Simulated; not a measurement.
**TiSi: density, localisation and related maps**

Input

```
crystal:
  lattice:
    - [0.0, -3.6224438911, 0.0]
    - [0.0, 0.0, -4.963797418]
    - [12.9036257071, 0.0, 0.0]
  atoms:
    - { symbol: Ti, position: [0.75, 0.6294133798, 0.3380561403] }
    - { symbol: Ti, position: [0.75, 0.6294133798, 0.8380561403] }
    - { symbol: Ti, position: [0.25, 0.3705866202, 0.1619438597] }
    - { symbol: Ti, position: [0.25, 0.3705866202, 0.6619438597] }
    - { symbol: Ti, position: [0.25, 0.1294133798, 0.4119438597] }
    - { symbol: Ti, position: [0.25, 0.1294133798, 0.9119438597] }
    - { symbol: Ti, position: [0.75, 0.8705866202, 0.0880561403] }
    - { symbol: Ti, position: [0.75, 0.8705866202, 0.5880561403] }
    - { symbol: Si, position: [0.75, 0.1463727589, 0.2720605653] }
    - { symbol: Si, position: [0.75, 0.1463727589, 0.7720605653] }
    - { symbol: Si, position: [0.25, 0.8536272411, 0.2279394347] }
    - { symbol: Si, position: [0.25, 0.8536272411, 0.7279394347] }
    - { symbol: Si, position: [0.25, 0.6463727589, 0.4779394347] }
    - { symbol: Si, position: [0.25, 0.6463727589, 0.9779394347] }
    - { symbol: Si, position: [0.75, 0.3536272411, 0.0220605653] }
    - { symbol: Si, position: [0.75, 0.3536272411, 0.5220605653] }
basis:
  ecutwfc: 420
kpoints:
  mp_grid: { grid: [11, 8, 3] }
hamiltonian:
  xc: pbesol
scf:
  occupations: { method: gaussian, width: 0.15 }
output:
  forces: true
  stress: true
  eigenvalues: true
  write_density: true
  write_potential: true
  elf: true
  volumetric_format: npy
```

Run with:

```sh
dft run input.yaml --threads 2 --pin off --max-ram 5120MiB --backend cpu --events-out ev --progress --plain --runs-dir out
```

Space group Pnma; a cell that goes back to a database of computed crystals (as listed there, or changed since), not necessarily the ambient phase; computed without spin polarisation.

All numbers below come from an electronic-structure code, DFT PBEsol, scalar-relativistic, plane waves, PAW.

Core electrons are frozen (PAW), and the valence fields are smoothed inside the atomic spheres.

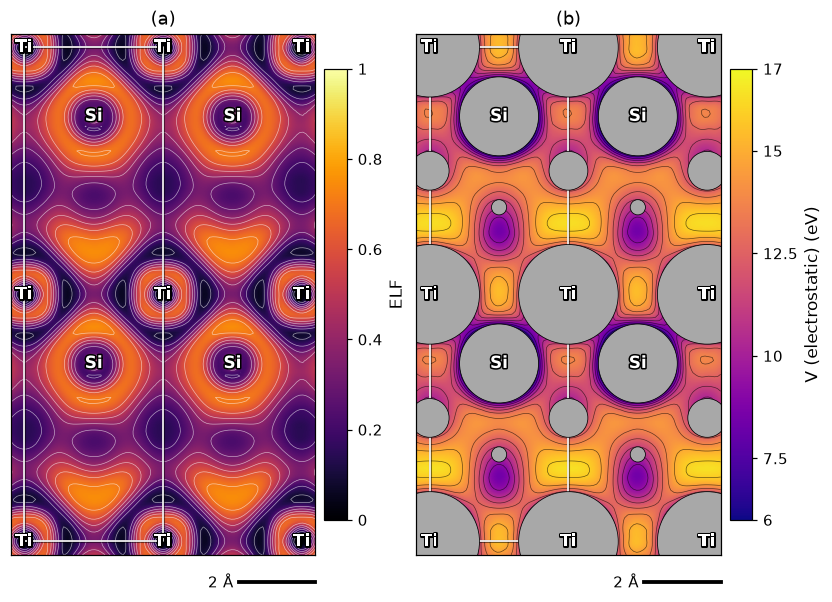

Figure 1. (a) ELF; (b) electrostatic potential (local pseudopotential plus Hartree) felt by an electron on the (010) plane of the calculation cell. Grey discs cover the atomic cores in the potential map.

### Interpret the plot.

- The section cuts through Ti and Si sites.
- Ti–Si (2.56 Å): the ELF peaks at about 0.70 in the valence shell of Si, 0.9 Å from its nucleus, and is about 0.35 at the midpoint.
- The features right at Ti lie inside the PAW spheres, where the map follows smoothed inner orbitals and isn't to be read closely.
- Outside the cores the potential energy rises away from the atoms and is highest about 1.8 Å from the nearest atoms; its zero is arbitrary.

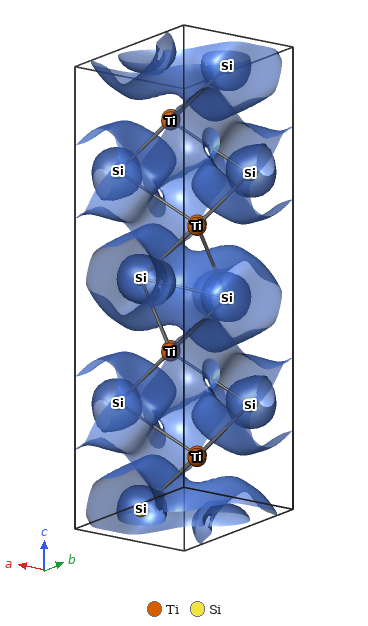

Figure 2. Isosurface of the electron localisation function at 0.55 (blue), seen at an oblique angle. Only the valence region is drawn (cores and ρ < 0.01 e/Å³ removed). Sticks mark near contacts.

### Where are the electrons localised?

The ELF exceeds this value in channels that run through the cell in one direction, counted in one cell of 16 atoms. Regions shared between cells count once. Profiles from the grid: Si–Si (2.39 Å): the ELF peaks at about 0.75 between the atoms. Ti–Si (2.54 Å): the ELF peaks at about 0.75 in the valence shell of Si, 0.9 Å from its nucleus, and is about 0.35 at the midpoint.

### Does the calculation make it a metal, or give it a gap?

It is gapless in this calculation (a metal or semimetal).

Time and hardware: the PBEsol single point behind this (16 atoms in its input) took 17 s on 2 threads of AMD EPYC 9R45 (Zen 5), with a peak memory of 1.1 GiB. The host was shared with other jobs. The program was a development build.
